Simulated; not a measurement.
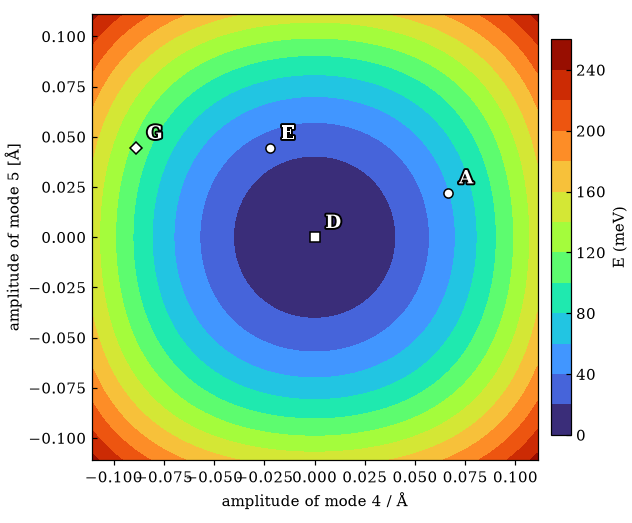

Pt (Fm-3m, No. 225; 2 atoms in the cell). The energy is mapped over two normal modes frozen in (zone-centre modes of the 2-atom cell of this scan, which folds in the wave vector (0, 1/2, 1/2) of the primitive cell). First axis: amplitude of mode 4 (131 cm⁻¹), largest displacement. Second axis: amplitude of mode 5 (131 cm⁻¹), largest displacement. Nothing is relaxed (the cell and all other modes fixed). The scan uses an 11 × 11 grid; 21 points were computed and 100 follow by symmetry. Points are written as (first, second). Energies: meV per cell, counted from the lowest grid point. Method: DFT PBEsol, scalar-relativistic, plane waves, PAW. Settings: cutoff 420 eV, k-mesh 16×16×12 in the order of the run's cell vectors, gaussian smearing 0.15 eV, no spin polarisation.

In the figure: filled contours, lettered points. Between grid points the surface is interpolated.

> Is A the lowest point of the computed grid?

No. A lies 59 meV above the lowest grid point, which is at (0.000 Å, 0.000 Å).

> What kind of point is each of A, D, E, G: minimum, saddle, maximum or slope?

A: on a slope; D: minimum; E: on a slope; G: on a slope. (In these two coordinates alone; a stationary point may lie a little off the grid point.)

PAW datasets: the set soft_1.

Time and hardware: the run behind this (2 atoms in its input) needed 6.6 min of wall time on 2 threads of Arm Neoverse N1. Launch command: `dft run input.yaml --threads 2 --pin off --max-ram 4096MiB --backend cpu --events-out ev --progress --plain --runs-dir out`. The host was shared with other jobs. The program was a development build.
